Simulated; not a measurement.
# Run report: CsH, GW calculation

System: CsH (Fm-3m, 2 atoms in the cell).
Method: DFT, LDA, plane waves, PAW, no spin polarisation.

The structure derives from an entry of the Crystallography Open Database. The geometry comes from this level: r2SCAN. It belongs to a series of runs on one base structure; here: G0W0 settings. Figures and captions count atoms from 1; the log counts them from 0 in places.

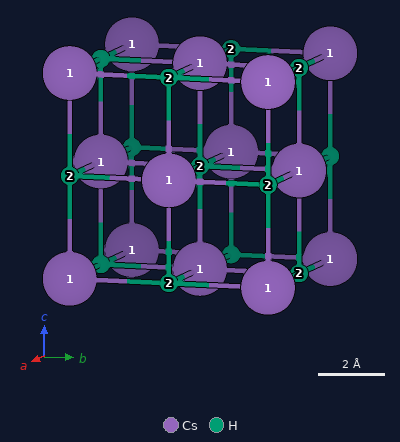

*The input geometry (ball-and-stick view of the cell 4 times as large as that of the calculation, set on its symmetry axes, seen slightly off an axis; atoms are numbered from 1 in the order of the input). An atom can appear more than once, as a periodic image.*

**Input file**
```yaml
crystal:
  lattice:
    - [0.0, 3.1892011697, 3.1892011697]
    - [3.1892011697, 0.0, 3.1892011697]
    - [3.1892011697, 3.1892011697, 0.0]
  atoms:
    - { symbol: Cs, position: [0.0, 0.0, 0.0] }
    - { symbol: H, position: [0.5, 0.5, 0.5] }
kpoints:
  mp_grid: { grid: [2, 2, 2] }
hamiltonian:
  xc: lda
scf:
  occupations: { method: fixed }
gw:
  n_empty_bands: 60
  ecut_chi: 80
  qp_bands: [v1, c1]
  qp_kpoints: band_edges
  screening: { model: godby_needs }
  plasmon_pole_fit_frequency: 5
```

Launch command:
```bash
dft run input.yaml --threads 4 --pin off --max-ram 3686MiB --backend cpu --events-out ev --progress --plain --runs-dir out
```

**What the program printed**
```
Engine: dft, aarch64-unknown-linux-gnu
Pseudopotentials: kind: paw
Pseudopotential: Cs, paw, valence charge 9, recommended cutoff 420 eV (normal), Cs.paw
Pseudopotential: H, paw, valence charge 1, recommended cutoff 420 eV (normal), H.paw
Functional definition: SPW92
  exchange = slater_x
  correlation = pw_c
Crystal: 2 atoms, lattice volume = 64.875 Å³
Basis set: ecut = 420 eV, 1243 PW (Γ)
Bands: 9, of which v1, the nominal top of the filled ones, is band 5 counted from 1 (4 counted from 0)
Symmetry: 48 space group operations
Space group: Fm-3m (ITA 225), of the structure as read, at distance tolerance 4.0e-5 Å
k-points: 3 of 8
Non-local potential: Cs, projectors of the file, l = 0: 3, l = 1: 2, l = 2: 2, l = 3: 2
Non-local potential: H, projectors of the file, l = 0: 2, l = 1: 1
PAW form: soft (Blöchl's): semilocal exchange-correlation on the pseudo side does not see the compensation charge
PAW frozen core: Cs, regenerated for the run's functional, and the local potential with it (the file was generated under x = pbe(κ = 0.804, μ = 0.2195149727645171), c = pbe(β = 0.06672455060314922))
PAW one-centre angular grid: Cs, 194 points (default); XC on 64 Gauss nodes
PAW one-centre angular grid: H, 110 points (default); XC on 64 Gauss nodes
Initial density: superposition of atomic densities (neutral atoms: chi_scale 0, normalization atom), corrected by the library's trained network
Initial wavefunctions: pseudopotential atomic-orbital guess
Functional: x = slater, c = lda
SCF iter   1: F=—  HF=-5520.783356 eV  |F-HF|=—  |Δ(HF+E_count)|=         —  Δρ=5.15e-3  dr2=1.49e-2  ethr=1.77e-3  ⟨swp⟩=4.3  Hψ=172  notcnv=0  defer=4
preconditioner: auto → none  [insulator: Δε(μ)=1.739 eV  Ē_g=11.477 eV  n_scr=14 (ndim 8)  ℏωp=13.0 eV  f_vac=0.018  ε∞_Penn≈2.3]
SCF iter   2: F=—  HF=-5520.778213 eV  |F-HF|=—  |Δ(HF+E_count)|=   5.14e-3  Δρ=1.23e-3  dr2=5.32e-4  ethr=1.49e-4  ⟨swp⟩=2.3  Hψ=58  notcnv=0  defer=4
SCF iter   3: F=—  HF=-5520.778081 eV  |F-HF|=—  |Δ(HF+E_count)|=   1.32e-4  Δρ=4.73e-4  dr2=7.95e-5  ethr=5.32e-6  ⟨swp⟩=1.7  Hψ=29  notcnv=0  defer=4
SCF iter   4: F=—  HF=-5520.778058 eV  |F-HF|=—  |Δ(HF+E_count)|=   2.36e-5  Δρ=2.53e-5  dr2=2.13e-7  ethr=7.95e-7  ⟨swp⟩=1.3  Hψ=32  notcnv=0  defer=3
iter 5 did not close the SCF: its close was put off for the readings that it lacked (scf_convergence_deferred on its scf_iter line)
SCF iter   5: F=-5520.778057 eV  HF=-5520.778057 eV  |F-HF|=1.57e-9  |Δ(HF+E_count)|=   1.45e-7  Δρ=1.15e-5  dr2=3.20e-8  ethr=2.13e-9  ⟨swp⟩=2.0  Hψ=41  notcnv=0  defer=3
SCF iter   6: F=-5520.778057 eV  HF=-5520.778057 eV  |F-HF|=7.64e-11  |Δ(HF+E_count)|=   5.09e-9  Δρ=1.54e-6  dr2=7.05e-10  ethr=3.20e-10  ⟨swp⟩=3.7  Hψ=172  notcnv=0
SCF 1 converged in 6 iterations: F = -5520.778057 eV  dr2 = 7.05e-10
  greatest PAW one-centre occupation: 0.928 electrons in one spin orbital (limit 2), on the Cs atom at site 0 (counted from 0), in its partial waves of l = 0
NSCF: frozen V_eff on 3 k-points
G₀W₀ screening: q 1/3
G₀W₀ screening: q 2/3
G₀W₀ screening: q 3/3
G₀W₀ self-energy: k 1/3
G₀W₀ self-energy: k 2/3
G₀W₀ self-energy: k 3/3
NSCF: frozen V_eff on 1 k-points
NSCF: frozen V_eff on 1 k-points
SCF converged after 6 iterations
Free energy (F): -5520.778057 eV
Harris-Foulkes:  -5520.778057 eV  (|F-HF|=7.64e-11)
Internal energy: -5520.778057 eV  (E = F + TS)
E sigma→0 (E₀):  -5520.778057 eV
Fermi energy:    3.201609 eV
--- Per-component energies (eV) ---
  E_band       = -62.564467
  E_kinetic    = 155.232622
  E_local      = -267.560613  (includes V_loc(G=0)·N_el)
  E_nonlocal   = 33.718680
  E_hartree    = 88.776871
  E_xc         = -181.436345
  E_vxc        = -137.865344  (∫ρ·V_xc dr)
  E_paw        = -4903.262293  (= ΣΔE_a)
  E_vpaw       = -23.642428  (= ΣTr[D̂ρ^β])
  E_aug_tail   = -0.001045  (compensation charges beyond the density's cutoff)
  E_ewald      = -446.516491
  E_core_change = 0.270556  (= ΣΔE_core)
  E_smearing   = -0.000000  (= −TS)
  E_closure    = -0.000000  (closes the sum)
  Σ components = -5520.778057   (vs F -5520.778057, Δ=0.00e0)
--- Band table (eV) ---
  k-point 0: bands = ["-18.4249", "-4.8087", "-4.8087", "-4.8087", "1.3033", "8.0954", "8.0954", "8.0954", "8.8402"]
  k-point 1: bands = ["-18.3465", "-5.6719", "-4.9053", "-4.9053", "3.2016", "5.0511", "7.6710", "7.6710", "9.9395"]
  k-point 2: bands = ["-18.3216", "-5.5491", "-5.0896", "-5.0896", "1.9831", "5.9723", "8.3992", "10.9731", "10.9731"]
--- G₀W₀: ω_p = 5.0000 eV, 8 q-points, 60 empty bands' worth ---
  eigenvalues of the whole cell's RPA ε∞ on this k-mesh (on a slab, of 1 + 4πα/V) = 6.4652, 6.4652, 6.4652; static W/v taken at q = 0 is 0.154674
  GN-PPA: 18100/94417 pairs with Re ω̃² < 0 across q-mesh
  gw.qp_kpoints: band_edges: 3 of 3 stored k-points solved, in 1 pass; an edge of the gap read off the rows below is read off those points alone
    ik  band        ε_KS         Σx   Σc(E_QP)       V_xc       Z   E_QP_lin       E_QP  E_QP is
     0     5      1.3033   -12.4674     2.7247    -9.0122  0.6858     0.5583     0.5728  root
     0     6      8.0954    -4.1488    -4.1480    -9.1673  0.7186     8.9845     8.9659  root
     1     5      3.2016   -14.4933     2.7911   -10.8629  0.6912     2.3426     2.3623  root
     1     6      5.0511    -3.3359    -3.7078    -7.6366  0.7336     5.6535     5.6440  root
     2     5      1.9831   -13.0297     2.9278    -9.2778  0.6842     1.1406     1.1590  root
     2     6      5.9723    -3.1894    -3.8922    -7.7216  0.7307     6.6240     6.6122  root
```

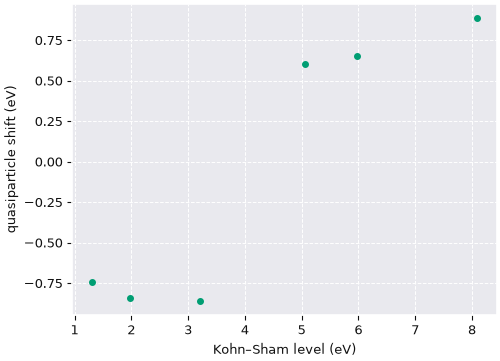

*Quasiparticle corrections (linearised) against the Kohn–Sham levels, for the bands and k-points computed.*

On this mesh the gap goes from 1.85 to 3.28 eV.

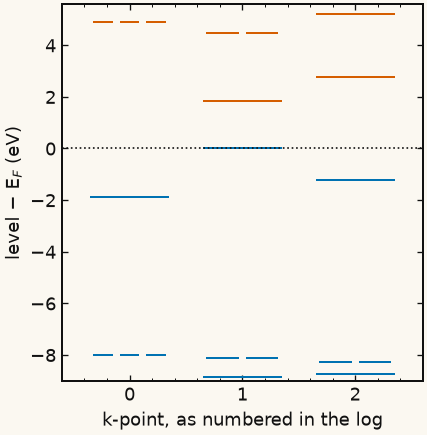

*Kohn–Sham levels near the Fermi level (dotted) at the few k-points that the log prints; levels within 0.02 eV of each other stand side by side.*

Among these points the highest filled and lowest empty levels are 1.85 eV apart, which is the gap on the mesh.

**Key numbers**

| quantity | value |
| --- | --- |
| outcome | converged |
| space group (tolerance 0.01 Å) | Fm-3m (225) |
| electrons treated | 10 |
| free energy | −5520.7781 eV |
| Fermi energy | 3.202 eV |
| gap on the k-point mesh | 1.85 eV |
| quasiparticle gap on the mesh | 3.28 eV |
| hardware | 4 threads of Arm Neoverse V1, 112 GiB of memory available, shared host |
| wall time | 0.81 s (CPU time 2 s) |
| peak memory | 0.29 GiB |

**Notes**

Settings noted for this run: G0W0 settings. The GW levels are not extrapolated in basis or mesh. The mesh needn't hold the band edges, so the true gap of this method can differ. The k-point mesh may be coarse for a cell of this size, so the results may not be converged.
